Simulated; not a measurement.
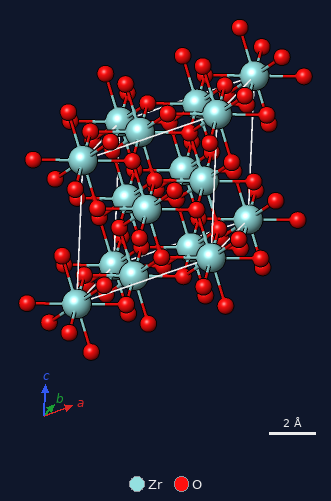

Starting frame of a dynamics run of an 18-atom cell of ZrO2 (set up in Fm-3m). The picture is a ball-and-stick view of the reduced simulation cell, seen slightly off an axis. Bonds to atoms that aren't drawn are left out. Lengths and directions refer to the drawn axes.

Computed with DFT PBEsol, scalar-relativistic, plane waves, PAW.

Input
```yaml
crystal:
  lattice:
    - [-2.6168300927, 2.6168300927, 5.2336601854]
    - [-5.2336601854, -2.6168300927, 2.6168300927]
    - [2.6168300927, -2.6168300927, 5.2336601854]
  atoms:
    - { symbol: Zr, position: [0.0, 0.0, 0.0] }
    - { symbol: Zr, position: [0.3333333333, 0.3333333333, 0.0] }
    - { symbol: Zr, position: [0.1666666667, 0.6666666667, 0.5] }
    - { symbol: Zr, position: [0.5, 0.0, 0.5] }
    - { symbol: Zr, position: [0.6666666667, 0.6666666667, 0.0] }
    - { symbol: Zr, position: [0.8333333333, 0.3333333333, 0.5] }
    - { symbol: O, position: [0.2916666667, 0.6666666667, 0.125] }
    - { symbol: O, position: [0.625, 0.0, 0.125] }
    - { symbol: O, position: [0.4583333333, 0.3333333333, 0.625] }
    - { symbol: O, position: [0.7916666667, 0.6666666667, 0.625] }
    - { symbol: O, position: [0.9583333333, 0.3333333333, 0.125] }
    - { symbol: O, position: [0.125, 1.0, 0.625] }
    - { symbol: O, position: [0.875, 0.0, 0.375] }
    - { symbol: O, position: [0.2083333333, 0.3333333333, 0.375] }
    - { symbol: O, position: [0.0416666667, 0.6666666667, 0.875] }
    - { symbol: O, position: [0.375, 0.0, 0.875] }
    - { symbol: O, position: [0.5416666667, 0.6666666667, 0.375] }
    - { symbol: O, position: [0.7083333333, 0.3333333333, 0.875] }
basis:
  ecutwfc: 420
kpoints:
  mp_grid: { grid: [2, 2, 2], shift: [0.5, 0.5, 0.5] }
hamiltonian:
  xc: pbesol
scf:
  occupations: { method: fermi_dirac, width: 0.2241 }
  lower_state_search: "off"
  convergence: { dr2_threshold: 1.0e-07 }
output:
  forces: true
  stress: true
md:
  timestep: 2.0
  n_steps: 91
  ensemble: nvt_langevin
  temperature: 2600.0
  initial_velocities: maxwell_boltzmann
  seed: 66992
  friction: 0.05
```

Launched with:
```bash
dft run input.yaml --threads 4 --pin off --max-ram 5120MiB --backend cpu --events-out ev --progress --plain --runs-dir out
```

Predict how the run goes.

The mean temperature in the second half is 2676 K (standard deviation 580 K). The potential energy is still drifting at the end, so the run hasn't reached equilibrium. The potential energy in the second half lies on average 303 meV per atom above the first frame. The mean pressure there is 3.0 GPa. In the second half of the run the atoms are, in the root-mean-square, this far from where they began (common drift taken out): O 0.48 Å, Zr 0.30 Å. The run lasts only 182 fs, too short to tell vibration from diffusion.

Along the run (each row but the first and the last is the mean over the interval that it begins):

```csv
time (fs),potential energy (meV/atom),T (K),p (GPa)
0.0,0.0,2456,-17.6
30.0,260.9,2447,-0.8
60.0,303.6,2984,3.6
90.0,386.2,3360,4.7
120.0,292.8,2491,2.6
150.0,242.5,2249,2.2
180.0,221.5,2072,-1.5
```

The paths of the atoms:

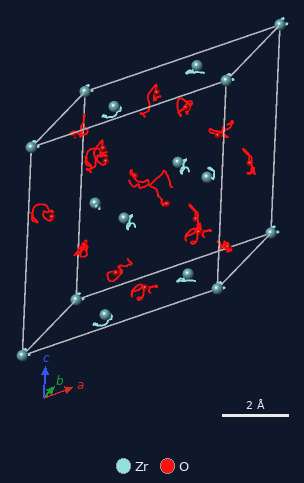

The run took roughly 6 core-minutes on a shared host.
